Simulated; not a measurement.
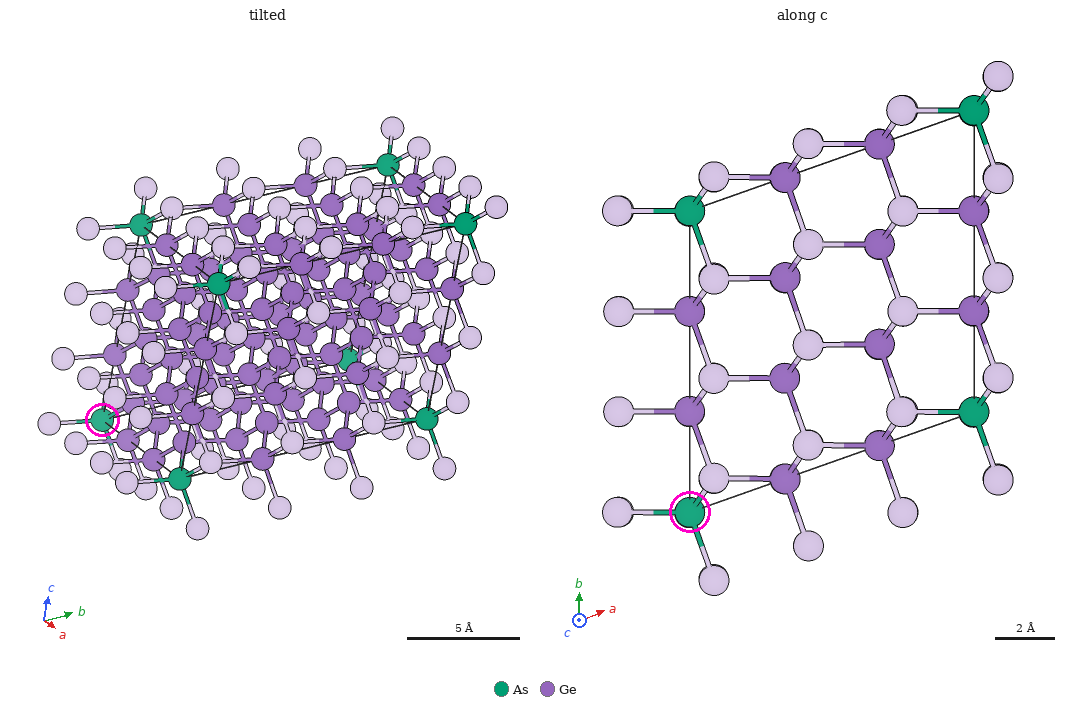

Shown here is a ball-and-stick view of the crystal, taken slightly off an axis and along the c axis. The edges of the simulation cell are marked. Bonded atoms from the next cells complete the picture, in fainter colours.

Connected in the drawing: As–Ge up to 3.11 Å, Ge–Ge up to 2.54 Å (cut-off distances).

The composition is Ge$_{53}$As.

Q: Is the bonded network molecular, chain-like, layered or three-dimensional?

A: The bonds build a three-dimensional framework.

Q: One atom is circled. What is it, and what surrounds it?

A: It is the only arsenic atom in the cell, bonded to four Ge in a tetrahedral arrangement at about 2.5 Å.

Q: How many bonded neighbours has each element?

A: Going by the bonds shown, the numbers of neighbours are Ge 4.

Starting structure: a structure as deposited in the Crystallography Open Database, repeated into a supercell with a point defect put in. The atoms were relaxed in a fixed cell with DFT, PBE, plane-wave PAW, scalar-relativistic, frozen cores.

The run behind this (54 atoms in its input) needed 2.1 min (wall time) on 4 threads of AMD EPYC 9R45 (Zen 5), with a peak memory of 5.5 GiB. The command was `dft run input.yaml --threads 4 --pin off --max-ram 8192MiB --backend cpu --events-out ev --progress --plain --runs-dir out`. The host was shared, and the program was a development build.
